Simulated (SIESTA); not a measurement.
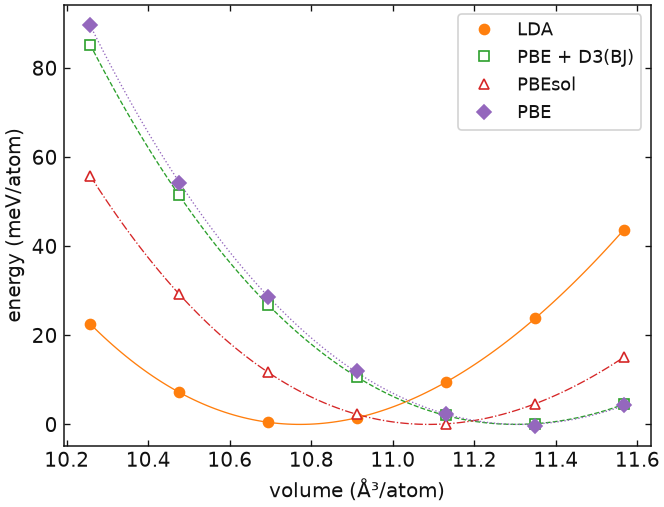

The plot gives the computed energy against volume, with one curve for each functional, for HfO₂ (space group P4_2/nmc).

Calculation (SIESTA 5.4.2): DFT in numerical atomic orbitals with pseudopotentials, no spin polarisation; energies at scaled volumes of the given cell, shape and fractions fixed, counted from the fit's minimum, third-order Birch-Murnaghan fit. All runs: no spin polarisation.

```csv
setting,value
k mesh,6×6×4
occupations,Fermi–Dirac
smearing width,0.05 eV
```

Settings that differ: LDA: potentials PseudoDojo-0.4-standard,-converted-to PSML,-two-zetas-on-semicore-shells; PBE + D3(BJ): potentials PseudoDojo-0.4-standard,-converted-to PSML,-two-zetas-on-semicore-shells; PBEsol: potentials PseudoDojo-0.4-standard,-converted-to PSML,-two-zetas-on-semicore-shells; PBE: potentials SG15-1.2,-converted-to-PSML,-two-zetas-o semicore-shells-or-PseudoDojo-by-element.

> Order the curves by fitted bulk modulus, smallest first.

PBE + D3(BJ) 239.9, PBE 247.3, PBEsol 251.5, LDA 270.3 GPa.

Keep in mind: mulliken charges mean little with such far-reaching orbitals (LDA, PBEsol); short basis over semicore shells (LDA, PBE + D3(BJ), PBEsol); the atomic fractions, and in a volume scan the shape, are frozen while scaling, which makes layered, chain and framework solids too stiff.
